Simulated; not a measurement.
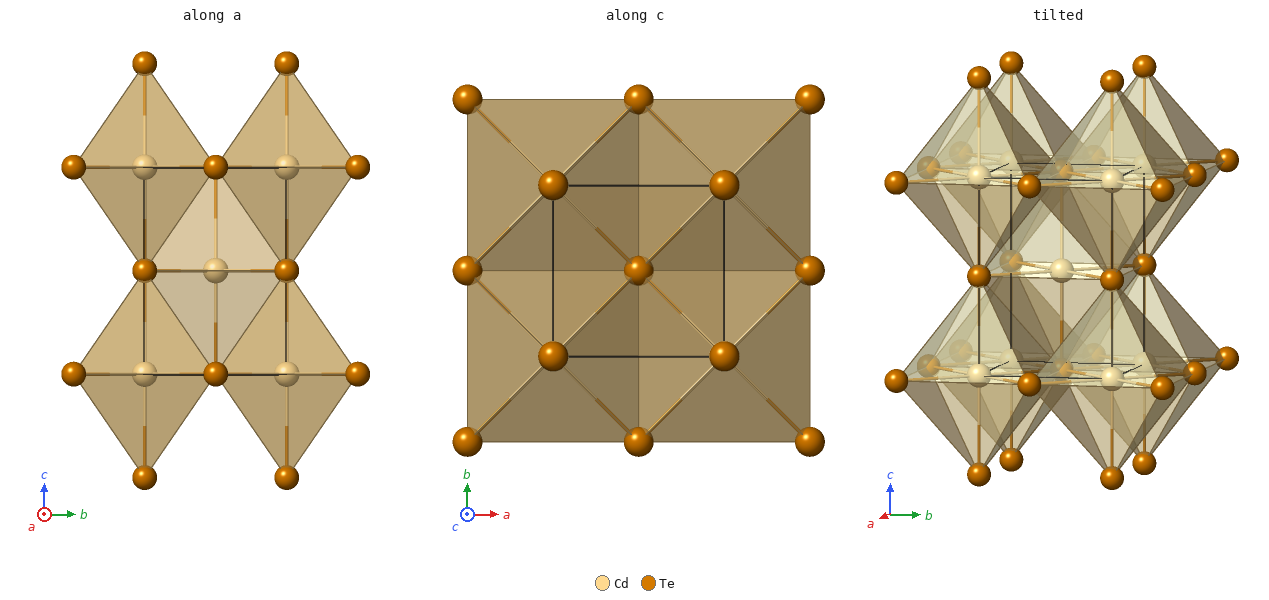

A polyhedral rendering, viewed along the a axis, along the c axis and slightly off an axis. The edges of the conventional unit cell are marked. Some neighbours outside the box are added. Cell: a = 4.294 Å, b = 4.294 Å, c = 6.256 Å, α = 90.00°, β = 90.00°, γ = 90.00°.

Characterise what is shown.

Chemical formula CdTe. It is body-centred tetragonal, space group I4/mmm (No. 139). Atoms per cell: 4 (2 Cd, 2 Te). The polyhedra are CdTe6 octahedra; they share corners and edges. Cd bonds to six Te in an octahedral arrangement at about 3.0 to 3.1 Å. The coordination shell of Te holds six Cd in an octahedral arrangement at about 3.0 to 3.1 Å. The bonds build a three-dimensional framework.

Source of the structure: a structure listed in the Materials Project. The cell was then strained or its atoms displaced on purpose. A calculation with the program used it as input.

The run behind this (2 atoms in its input) needed 17 s of wall time on one thread of Arm Neoverse V2, with a peak memory of 0.57 GiB. The host was shared with other jobs. The program was a development build.
